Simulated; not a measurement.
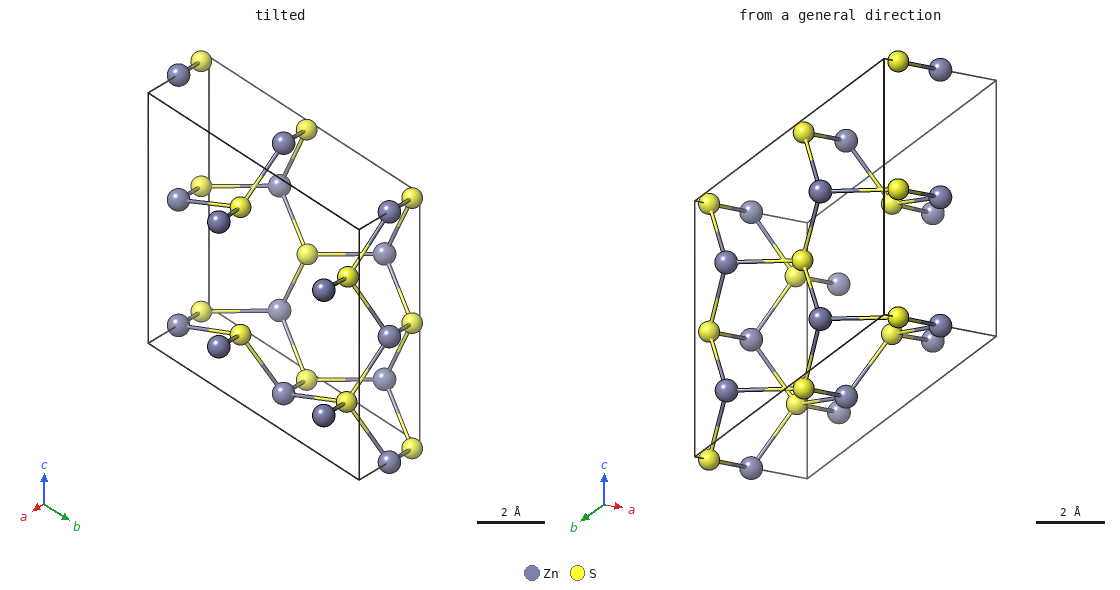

A ball-and-stick rendering, viewed slightly off an axis and from a general direction. The supercell is outlined; an atom on or near a face, edge or corner is repeated at each equivalent position. The host is ZnS, in a cell of 16 sites, and the cell is neutral.

Question: What kind of defect was put in?

Answer: A zinc vacancy. Around the empty site lie four S at about 2.4 Å.

Results below were computed with DFT PBE, scalar-relativistic, plane waves, PAW; the settings were a kinetic-energy cutoff of 420 eV, a 4×3×3 k-point mesh, Gaussian smearing of 0.01 eV, collinear spins.

Question: Is there a net spin in the supercell?

Answer: Yes, a net moment of 1.8 μB per cell in this solution, though bands are partly filled on the k-mesh, so it needn't be a moment of the defect.

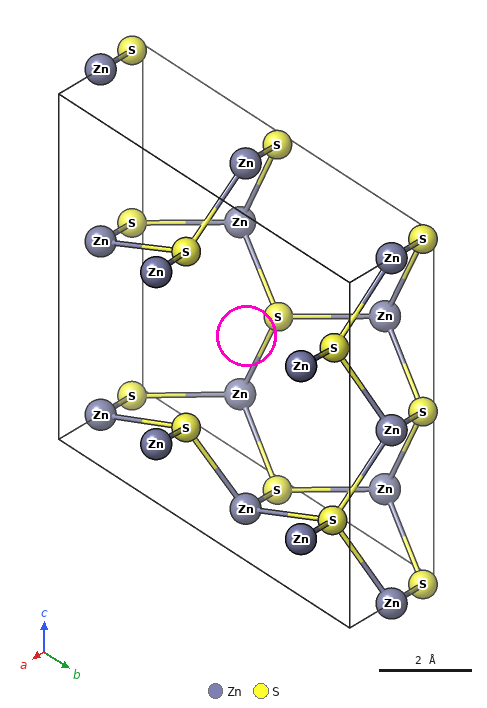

The same cell with a ring at the defect's site.

The atoms were relaxed in the host's cell with the program, DFT PBE, scalar-relativistic, plane waves, PAW.

Cost: the PBE relaxation behind this (15 atoms in its input) took 28 s (wall time) on 4 threads of Intel Xeon 6975P-C (Granite Rapids), with a peak memory of 1.1 GiB. The machine was shared, so the time is rough. The program was a development build.
